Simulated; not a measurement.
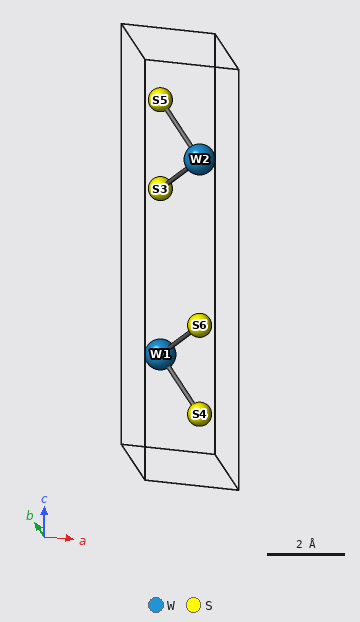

Fig. 1: The input geometry (ball-and-stick view of the cell of the calculation, seen at an oblique angle; atoms are numbered from 1 in the order of the input). An atom can appear more than once, as a periodic image. Near neighbours in the periodic cell (some may lie outside the picture): W has 6 S at 1.94 Å and 6 W at 2.55 Å; S has 3 W at 1.94 Å.

# Single-point calculation of WS2

The run: single-point calculation of WS2 (P6₃/mmc, 6 atoms in the cell). Method and program: DFT, PBE, plane waves, PAW, no spin polarisation.

The structure derives from a Materials Project entry. Some settings of this run were made unusual or wrong on purpose. Figures and captions count atoms from 1; the log counts them from 0 in places.

### Output
```
Engine: dft, aarch64-unknown-linux-gnu
Pseudopotentials: kind: paw
Pseudopotential: W, paw, valence charge 14, recommended cutoff 420 eV (normal), W.paw
Pseudopotential: S, paw, valence charge 6, recommended cutoff 420 eV (normal), S.paw
Functional definition: PBE
  parameter kappa = 0.804
  parameter beta = 0.06672455060314922
  exchange = pbe_x(kappa = kappa, mu = beta*pi^2/3)
  correlation = pbe_c(beta = beta)
Crystal: 6 atoms, lattice volume = 67.008 Å³
Basis set: ecut = 420 eV, 1329 PW (Γ), exchange–correlation on 36×36×160 points (8 copies of the dense FFT grid, shifted against one another)
Bands: 32, of which v1, the nominal top of the filled ones, is band 26 counted from 1 (25 counted from 0)
Symmetry: 24 space group operations
Space group: P63/mmc (ITA 194), of the structure as read, at distance tolerance 4.1e-5 Å
k-points: 38 of 288
Non-local potential: W, projectors of the file, l = 0: 3, l = 1: 2, l = 2: 2, l = 3: 1
Non-local potential: S, projectors of the file, l = 0: 2, l = 1: 2, l = 2: 2
PAW form: soft (Blöchl's): semilocal exchange-correlation on the pseudo side does not see the compensation charge
PAW one-centre angular grid: W, 590 points (default); XC on 64 Gauss nodes
PAW one-centre angular grid: S, 110 points (default); XC on 64 Gauss nodes
Initial density: superposition of atomic densities (neutral atoms: chi_scale 0, normalization atom), corrected by the library's trained network
Initial wavefunctions: pseudopotential atomic-orbital guess
Functional: x = pbe(κ = 0.804, μ = 0.2195149727645171), c = pbe(β = 0.06672455060314922)
SCF iter   1: F=—  HF=-24343.973487 eV  |F-HF|=—  |Δ(HF+E_count)|=         —  Δρ=3.53e-2  dr2=2.13e0  ethr=1.77e-3  ⟨swp⟩=9.8  Hψ=7735  notcnv=0  defer=1
preconditioner: auto → none  [insulator: Δε(μ)=1.920 eV  Ē_g=12.306 eV  σ=0.020 eV  W_gap=1.00  n_scr=8 (ndim 8)  ℏωp=27.2 eV  f_vac=0.017  D(μ)=0.00/eV (n_scr^D=0)  ε∞_Penn≈5.9]
SCF iter   2: F=—  HF=-24344.052663 eV  |F-HF|=—  |Δ(HF+E_count)|=   7.92e-2  Δρ=3.03e-2  dr2=2.68e0  ethr=1.77e-3  ⟨swp⟩=5.3  Hψ=3392  notcnv=0  defer=71
SCF iter   3: F=—  HF=-24343.465535 eV  |F-HF|=—  |Δ(HF+E_count)|=   5.87e-1  Δρ=9.98e-3  dr2=3.18e-2  ethr=1.77e-3  ⟨swp⟩=4.3  Hψ=2683  notcnv=0  defer=72
SCF iter   4: F=—  HF=-24343.467382 eV  |F-HF|=—  |Δ(HF+E_count)|=   1.85e-3  Δρ=2.37e-3  dr2=2.51e-3  ethr=6.11e-5  ⟨swp⟩=3.2  Hψ=2670  notcnv=0  defer=35
automatic band count: iteration 4 solves 31 bands in place of 32: the levels show a gap, and the empty bands left out lie too high to hold charge; the band table lists the bands solved (type scf.n_extra_bands for more)
SCF iter   5: F=—  HF=-24343.467608 eV  |F-HF|=—  |Δ(HF+E_count)|=   2.26e-4  Δρ=5.64e-4  dr2=1.30e-4  ethr=4.83e-6  ⟨swp⟩=3.3  Hψ=2415  notcnv=0  defer=35
SCF iter   6: F=—  HF=-24343.467638 eV  |F-HF|=—  |Δ(HF+E_count)|=   2.94e-5  Δρ=7.06e-5  dr2=1.56e-6  ethr=2.49e-7  ⟨swp⟩=2.6  Hψ=2082  notcnv=0  defer=35
SCF iter   7: F=—  HF=-24343.467489 eV  |F-HF|=—  |Δ(HF+E_count)|=   1.48e-4  Δρ=1.41e-5  dr2=5.90e-8  ethr=1.92e-10  ⟨swp⟩=16.0  Hψ=7724  notcnv=0
SCF iter   8: F=-24343.467489 eV  HF=-24343.467489 eV  |F-HF|=8.73e-10  |Δ(HF+E_count)|=   4.57e-8  Δρ=1.68e-6  dr2=2.48e-9  ethr=1.14e-10  ⟨swp⟩=3.4  Hψ=5355  notcnv=0
SCF 1 converged in 8 iterations: F = -24343.467489 eV  dr2 = 2.48e-9
  greatest PAW one-centre occupation: 0.999 electrons in one spin orbital (limit 2), on the W atom at site 1 (counted from 0), in its partial waves of l = 0
```

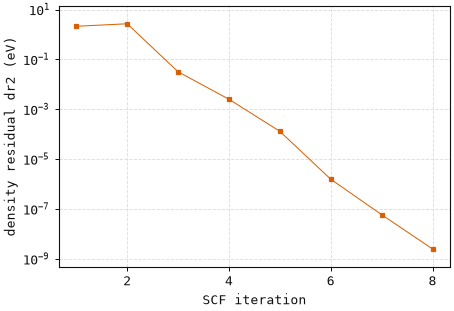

Fig. 2: Convergence of the self-consistent field: density residual dr2 against the SCF iteration. The residual falls almost steadily, with no more than small rises.

```
SCF converged after 8 iterations
Free energy (F): -24343.467489 eV
Harris-Foulkes:  -24343.467489 eV  (|F-HF|=8.73e-10)
Internal energy: -24343.467489 eV  (E = F + TS)
E sigma→0 (E₀):  -24343.467489 eV
Fermi energy:    20.999625 eV
--- Per-component energies (eV) ---
  E_band       = 1.625886
  E_kinetic    = 1534.193655
  E_local      = -4929.896502  (includes V_loc(G=0)·N_el)
  E_nonlocal   = 138.142083
  E_hartree    = 2227.167051
  E_xc         = -982.828605
  E_vxc        = -906.406589  (∫ρ·V_xc dr)
  E_paw        = -19544.438891  (= ΣΔE_a)
  E_vpaw       = -288.736839  (= ΣTr[D̂ρ^β])
  E_aug_tail   = -0.000116  (compensation charges beyond the density's cutoff)
  E_ewald      = -2785.806164
  E_smearing   = -0.000000  (= −TS)
  E_closure    = -0.000000  (closes the sum)
  Σ components = -24343.467489   (vs F -24343.467489, Δ=0.00e0)
--- Forces (eV/Å), atoms counted from 1 ---
  atom   1  W      0.00000000    -0.00000000    -0.00000000
  atom   2  W     -0.00000000     0.00000000     0.00000000
  atom   3  S     -0.00000000    -0.00000000   -28.86023832
  atom   4  S     -0.00000000     0.00000000   -28.86023832
  atom   5  S     -0.00000000    -0.00000000    28.86023832
  atom   6  S      0.00000000     0.00000000    28.86023832
  max |Σ_I F_I| component: 3.70e-17 eV/Å
--- Stress (GPa, compression-positive) ---
      347.444135       0.000000      -0.000000
        0.000000     347.444135      -0.000000
       -0.000000      -0.000000     350.191189
  P = ⅓ Tr σ = 348.3598 GPa (3483.598 kbar)
--- Band table (eV; the first three rows and the last of 38) ---
  k-point 0: bands = ["-53.5471", "-53.5471", "-19.7041", "-19.7039", "-17.3626", "-17.3626", "-17.3625", "-17.3625", "0.1577", "0.2282", "4.7309", "5.0314", "8.2307", "8.5503", "13.6928", "13.6928", "13.6929", "13.6929", "16.3012", "16.9392", "16.9392", "16.9435", "16.9435", "17.5404", "18.0256", "19.8678", "24.6140", "24.6140", "24.6246", "24.6246", "25.9751"]
  k-point 1: bands = ["-53.5471", "-53.5471", "-19.7040", "-19.7040", "-17.3626", "-17.3626", "-17.3626", "-17.3626", "0.1924", "0.1924", "4.8762", "4.8762", "8.3952", "8.3952", "13.6928", "13.6928", "13.6928", "13.6928", "16.6962", "16.6962", "16.9413", "16.9413", "16.9413", "16.9413", "19.1436", "19.1436", "24.6191", "24.6191", "24.6191", "24.6191", "26.0428"]
  k-point 2: bands = ["-53.5225", "-53.5225", "-19.6518", "-19.6516", "-17.6354", "-17.6354", "-17.4162", "-17.4161", "0.4946", "0.5686", "4.7342", "5.0131", "8.5143", "8.8263", "13.2922", "13.3028", "14.0551", "14.0557", "14.9403", "15.5507", "16.5450", "16.5502", "17.6494", "17.9767", "19.1214", "19.8387", "24.5153", "24.5449", "25.2180", "25.2328", "25.5616"]
  k-point 37: bands = ["-53.1214", "-53.1214", "-20.0507", "-20.0507", "-19.4989", "-19.4989", "-18.7550", "-18.7550", "4.6665", "4.6665", "7.1792", "7.1792", "8.1349", "8.1349", "11.0464", "11.0464", "12.3824", "12.3824", "14.8725", "14.8725", "15.8832", "15.8832", "17.3559", "17.3559", "18.9713", "18.9713", "22.7724", "22.7724", "23.1740", "23.1740", "27.3208"]
```

This output came from the following input.

### Input
```yaml
crystal:
  lattice:
    - [2.55022014, 0.0, 0.0]
    - [-1.27511007, 2.20855543, 0.0]
    - [0.0, 0.0, 11.89703379]
  atoms:
    - { symbol: W, position: [0.3333333333, 0.6666666667, 0.25] }
    - { symbol: W, position: [0.6666666667, 0.3333333333, 0.75] }
    - { symbol: S, position: [0.3333333333, 0.6666666667, 0.6443542048] }
    - { symbol: S, position: [0.6666666667, 0.3333333333, 0.1443542048] }
    - { symbol: S, position: [0.3333333333, 0.6666666667, 0.8556457952] }
    - { symbol: S, position: [0.6666666667, 0.3333333333, 0.3556457952] }
basis:
  ecutwfc: 420
kpoints:
  mp_grid: { grid: [12, 12, 2] }
hamiltonian:
  xc: pbe
scf:
  occupations: { method: gaussian, width: 0.02 }
  max_iter: 75
output:
  forces: true
  eigenvalues: true
  stress: true
```

Run as:
```bash
dft run input.yaml --threads 4 --pin off --max-ram 10240MiB --backend cpu --events-out ev --progress --plain --runs-dir out
```

### Outcome

- outcome: converged
- space group (tolerance 0.01 Å): P6₃/mmc (194)
- electrons treated: 52
- free energy: −24343.4675 eV
- Fermi energy: 21.000 eV
- gap on the k-point mesh: 2.03 eV
- pressure: 348.36 GPa
- largest force (length of the vector): 28.860 eV/Å
- hardware: 4 threads of Arm Neoverse V2, 24 GiB of memory available, shared host
- wall time: 1.7 s (CPU time 6.1 s)
- peak memory: 0.39 GiB

### Diagnosis

The input was spoiled on purpose: a lattice far too small (`crystal.lattice`). The atoms are squeezed together and the pressure is enormous. The program still converged; that alone doesn't make its numbers results for the intended system.
